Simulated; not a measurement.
A periodic structure is given below.

```
Co Pd
1.0
     2.66654    0.00000    0.00000
     0.00000    2.66654    0.00000
     0.00000    0.00000    3.75287
Co Pd
1 1
Direct
  0.00000 0.00000 0.00000
  0.50000 0.50000 0.50000
```

Q: Say what kind of structure these coordinates give.

A: The structure is one of CoPd. The lattice is primitive tetragonal and the space group P4/mmm (No. 123). In terms of structure types, this is CuAu (L1₀) type. There are 2 atoms in the cell: 1 Co, 1 Pd. Co bonds to eight Pd and four Co in a cuboctahedral arrangement (2.66 Å to Pd, 2.67 Å to Co). Pd bonds to eight Co and four Pd in a cuboctahedral arrangement (2.66 Å to Co, 2.67 Å to Pd). The bonds build a three-dimensional framework.

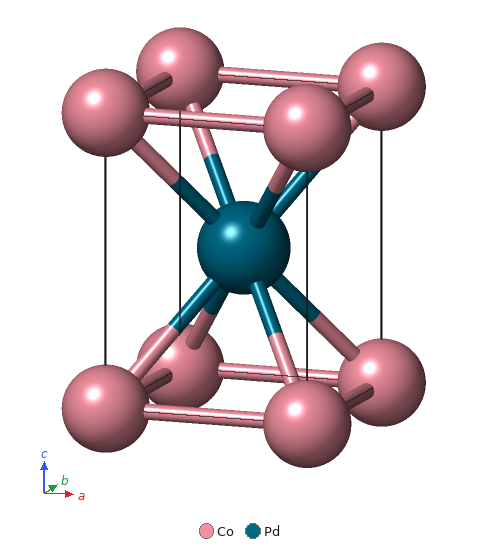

View slightly off an axis, drawn as a ball-and-stick model. Lines trace the edges of the conventional unit cell. Colours: cobalt pink, palladium blue.

The structure comes from a structure as deposited in the Crystallography Open Database, with elements exchanged, so it need not be a known form of the compound. Relaxation method: DFT PBE, scalar-relativistic, plane waves, PAW.

Cost: a run of the PBE cell relaxation behind this (2 atoms in its input) needed 2.5 min of wall time on one thread of Arm Neoverse V1, with a peak memory of 0.59 GiB. Command: `dft run input.yaml --threads 1 --pin off --max-ram 2560MiB --backend cpu --events-out ev --progress --plain --runs-dir out`. The host was shared with other jobs. The program was a development build.
